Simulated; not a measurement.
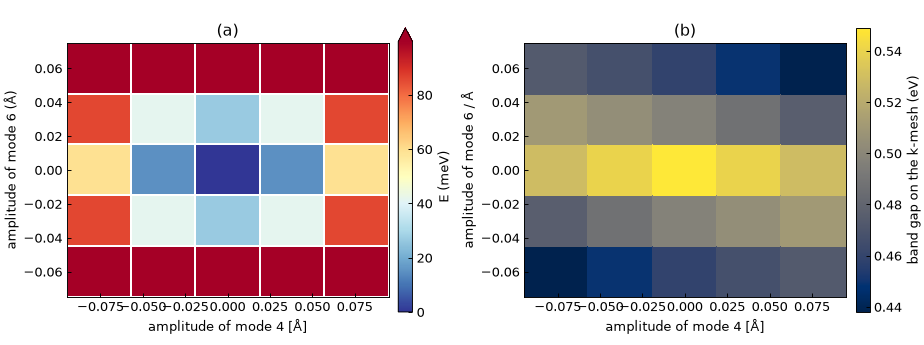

MoS2 (R3m, No. 160; 3 atoms in the cell). The energy is mapped over two normal modes frozen in (zone-centre modes of the 3-atom cell of this scan). First axis: amplitude of mode 4 (297 cm⁻¹), largest displacement. Second axis: amplitude of mode 6 (390 cm⁻¹), largest displacement. Nothing is relaxed (the cell and all other modes fixed). The scan uses a 5 × 5 grid; 13 points were computed and 12 follow by symmetry. Points are written as (first, second). All energies are given in meV per cell relative to the lowest grid point. All numbers below come from DFT PBEsol+D3(BJ), scalar-relativistic, plane waves, PAW. Settings: cutoff 420 eV, k-mesh 12×12×12, gaussian smearing 0.05 eV, no spin polarisation.

Panel (a) is the energy; panel (b) is the computed band gap on the k-mesh, in eV.

Drawn: one coloured cell a grid point, one colour for all values above the top of the scale.

> How does the band gap on the k-mesh vary over the map, and what is it at the lowest grid point?

It runs from 0.44 eV at (−0.076 Å, −0.06 Å) to 0.55 eV at (0.000 Å, 0.00 Å). At the lowest grid point, (0.000 Å, 0.00 Å), it is 0.55 eV.

PAW datasets: the set soft_1.

Time and hardware: the run behind this (3 atoms in its input) took 27 min (wall time) on one thread of Arm Neoverse N1. Command: `dft run input.yaml --threads 1 --pin off --max-ram 2048MiB --backend cpu --events-out ev --progress --plain --runs-dir out`. The host was shared with other jobs. The program was a development build.
